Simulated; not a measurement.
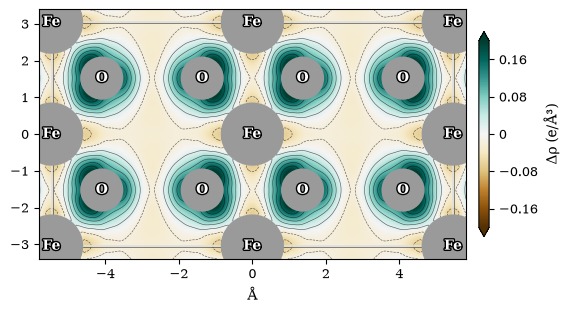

Figure. FeO. Bonding charge density, ρ(crystal) − Σ ρ(neutral atoms): a map on the (11̄0) plane of the conventional cell of the magnetic structure, with grey discs over the atomic cores. Cores are masked to 0.9 Å (Fe) and 0.6 Å (O).

Space group P4_2/mmc (the run itself found I4122); the calculation finds a residual pressure of about 2 GPa at this fixed cell; spin-polarised. Net moment 0.0 μB in the 8-atom cell of the calculation; not all magnetic orders were tried. Effective Hubbard U: 5.3 eV on Fe d. Another magnetic order may lie lower. The cell comes from a database of computed structures, not from a measurement.

All numbers below come from DFT PBE+U, scalar-relativistic, plane waves, PAW.

In a PAW calculation such maps are meaningful between the atoms, not at the nuclei.

Question: What does the deformation density say about the bonding?

Answer: Fe–O (2.05 Å): Δρ is +0.06 e/Å³ at the midpoint (close to a masked core, so read it with care).
- Fe–Fe (3.05 Å): Δρ is about zero at the midpoint.
- Over the whole cell, outside the masked cores, the largest gain lies at the edge of the masked core of O, and the largest loss lies at the edge of the masked core of Fe.
- The rearranged charge, half the integral of |Δρ|, is about 0.32 e an atom.
- Bader charges: Fe +1.32 and O −1.32 e.

The SCF state may not be the lowest one: other magnetic or orbital orders weren't excluded.

The run took 5.9 min on 2 threads of Intel(R) Xeon(R) Processor @ 2.50GHz (Skylake/Cascade Lake) (shared host), peak memory 2.4 GiB.
